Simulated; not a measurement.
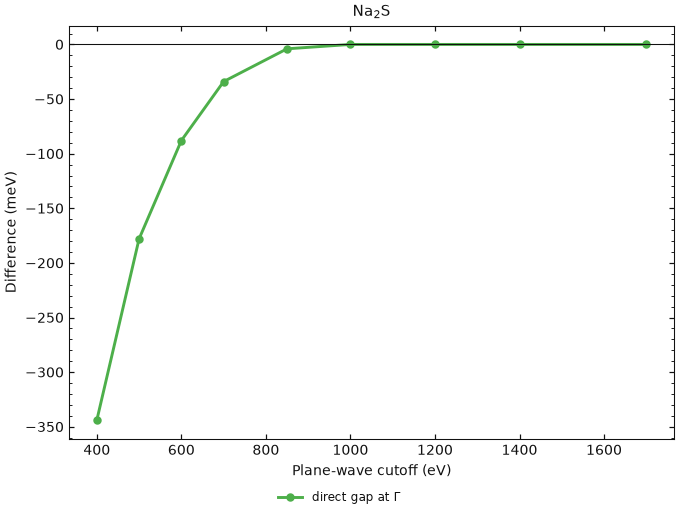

Gaps of Na2S, space group P1 (No. 1), 3 atoms in the cell, atoms moved at random, drawn with an rms of 0.05 Å (a = 4.63 Å, b = 4.63 Å, c = 4.63 Å, α = 60.00°, β = 60.00°, γ = 60.00°) as the plane-wave cutoff is raised, all else fixed but the density cutoff, which follows it. The plot shows differences from the last run. Method: PBE, PseudoDojo standard (PBE files), no spin polarisation, no spin-orbit coupling, 5×5×5 k mesh, cold smearing of 0.1 eV.

How well are these gaps converged with the plane-wave cutoff?

Answer. The direct gap at Γ starts −344 meV from the last run and stays within 10 meV of it from 850 eV on.

```csv
plane-wave cutoff,direct gap at Γ (eV)
400 eV,2.103
500 eV,2.269
600 eV,2.359
700 eV,2.413
850 eV,2.443
1000 eV,2.447
1200 eV,2.447
1400 eV,2.447
1700 eV,2.447
```

LDA, GGA and most meta-GGA functionals understate gaps.

Run times: 9 timed runs behind this took 3.1 to 21 s of wall time each (median 6.6 s), on 2 threads of Arm Neoverse V1. The hosts were shared, so the times are rough. The program was a development build.
